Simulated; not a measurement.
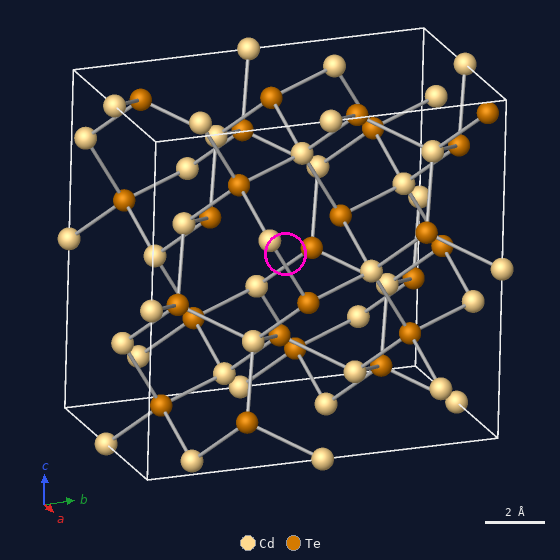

This ball-and-stick model is shown slightly off an axis. The wireframe shows the supercell. The host is CdTe, in a cell of 48 sites, and the cell is neutral. A ring marks the defect's site.

Question: Describe the defect.

Answer: A cadmium vacancy. Around the empty site lie four Te at about 2.9 Å.

The cell started as a structure listed in the Materials Project, repeated into a supercell with a point defect put in. Earlier steps of the study, as a rule a relaxation of our own, may have changed the cell and positions, so they can lie some per cent off the listed ones. It was set up as input for a calculation with the program.

Run time: the PBE relaxation behind this was stopped at its time limit after 28 min of wall time on 4 threads of Intel Xeon at 2.5 GHz (Skylake/Cascade Lake). Shared machine; development build.
